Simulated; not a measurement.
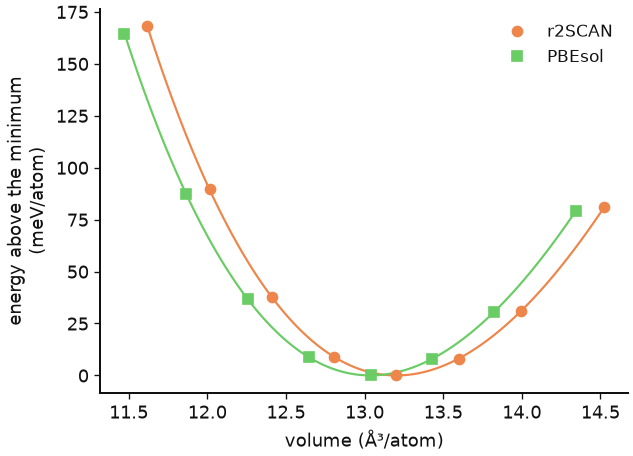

The plot gives the computed energy above the minimum against volume, with one curve for each functional, for Hf₃N₄ (space group Fd-3m).

Computed with an electronic-structure code: third-order Birch-Murnaghan fit to density functional energies at scaled volumes of the given relaxed cell, shape and atoms relaxed at each volume (as far as symmetry leaves them free); energies count from the fitted minimum; plane waves with PAW datasets, Γ-centred k mesh. All runs: no spin polarisation.

k mesh 6×6×6; occupations Gaussian; smearing width 0.02 eV.

Settings that differ: r2SCAN: wave cutoff 500 eV; PBEsol: wave cutoff 420 eV.

Order the curves by fitted equilibrium volume, smallest first.

PBEsol 13.04, r2SCAN 13.20 Å³/atom.

Limits of the calculation: a crossing between the sampled k points may be missed (PBEsol).

Timing: 16 of the runs behind this (inputs of 14 atoms) needed 6.2 to 31 s of wall time each (median 22 s), on 4 threads of virtual AMD Turin (Zen 5). The hosts were shared, and the program was a development build.
